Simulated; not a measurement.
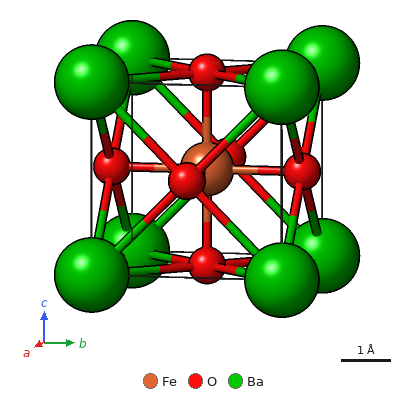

The crystal in a ball-and-stick representation, seen slightly off an axis. One conventional unit cell is framed, with atoms on its boundary repeated. Cell: a = 4.00 Å, b = 4.00 Å, c = 4.00 Å, α = 90.00°, β = 90.00°, γ = 90.00°.

The geometry is that of a structure as deposited in the Crystallography Open Database, scaled to 98.4 % of the listed volume, without relaxation. It was run through an electronic-structure code as a DFT input.

Q: Caption:

A: Its composition is BaFeO$_{3}$. It belongs to space group Pm-3m (No. 221) and has a primitive cubic lattice. The arrangement is known as cubic perovskite. Cell content: 1 Ba, 1 Fe, 3 O, that is 1 formula unit. Fe bonds to six O in an octahedral arrangement at about 2.0 Å. Each O has four Ba and two Fe in a distorted octahedral arrangement (about 2.8 Å to Ba, 2.0 Å to Fe). The neighbours of Ba are twelve O in a cuboctahedral arrangement at about 2.8 Å. The bonds build a three-dimensional framework.

Results below were computed with an electronic-structure code, DFT, PAW plane waves, PBE+U; the settings were a kinetic-energy cutoff of 420 eV, k-points about 0.26 Å⁻¹ apart, Fermi-Dirac smearing of 0.011 eV, U_eff = 2.38 eV on Fe d, collinear spins.

Q: Which atoms carry magnetic moments in this run, and how do they order?

A: The state reached is ferromagnetic. Sizes: Fe 3.4 μB; net moment 8.2 μB in the run's cell of 10 atoms.

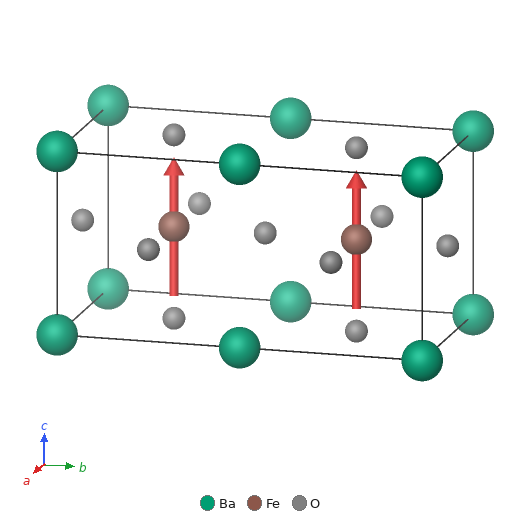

Site moments above 0.25 μB as arrows, small induced ones on non-metal atoms left out (red along the largest or up, blue against, purple across). The run's cell of 10 atoms is drawn, so axes and origin can differ from the first picture.

Q: Classify it as metallic or gapped, with the value.

A: A metal: bands cross the Fermi level.

Q: State the Bader charges by element.

A: Ba +1.55 e; Fe +1.78 e; O -1.11 e.

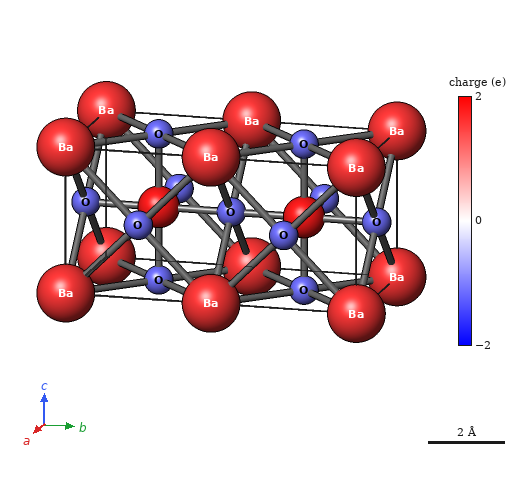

The atoms coloured by those charges. The run's cell of 10 atoms is drawn, so axes and origin can differ from the first picture.

Q: Are forces and stress small enough to call this relaxed?

A: No. All forces vanish to within 0.01 eV/Å. The pressure is -1.3 GPa, so the cell would contract.

Time and hardware: the run behind this (10 atoms in its input) needed 57 s of wall time on 2 threads (processor not recorded). The program was a development build.
